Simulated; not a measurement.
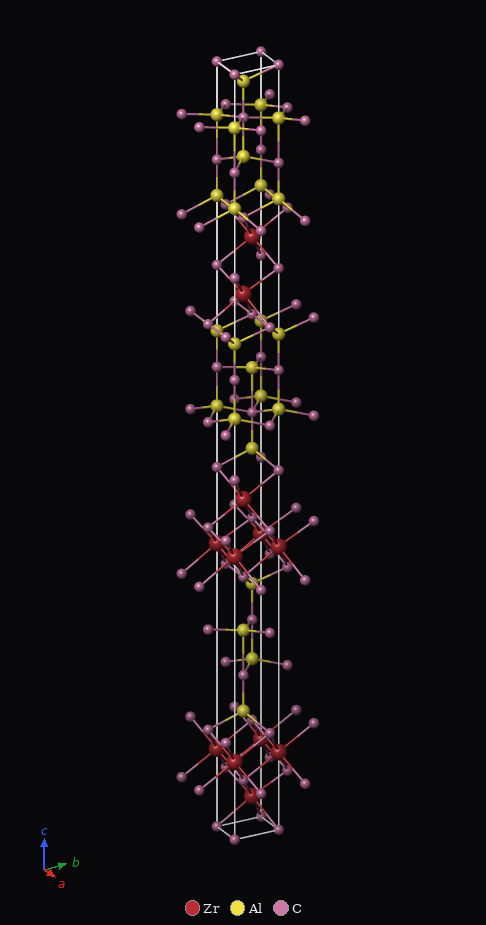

Figure: ball-and-stick view slightly off an axis. The conventional unit cell is outlined; an atom on or near a face, edge or corner is repeated at each equivalent position. A few atoms beyond the faces are included.

The composition is Zr2Al4C5.

**How many neighbours does Al have, and of what kind?**

Each Al has four C. Some metal-metal contacts may not be counted.

**What lies around Zr?**

Six C in a distorted octahedral arrangement. Some metal-metal contacts may not be counted.

**What extended units do the bonds make?**

The bonds build a three-dimensional framework.

The geometry is that of a structure as deposited in the Crystallography Open Database, scaled to 103.9 % of the listed volume, without relaxation. It was run through an electronic-structure code as a DFT input.

At this level of theory the cell isn't at rest (forces up to 0.8 eV/Å), so its distances can differ from those at equilibrium, the more so the softer the solid.

Run time: the run behind this (11 atoms in its input) took 37 s (wall time) on one thread (processor not recorded). The program was a development build.
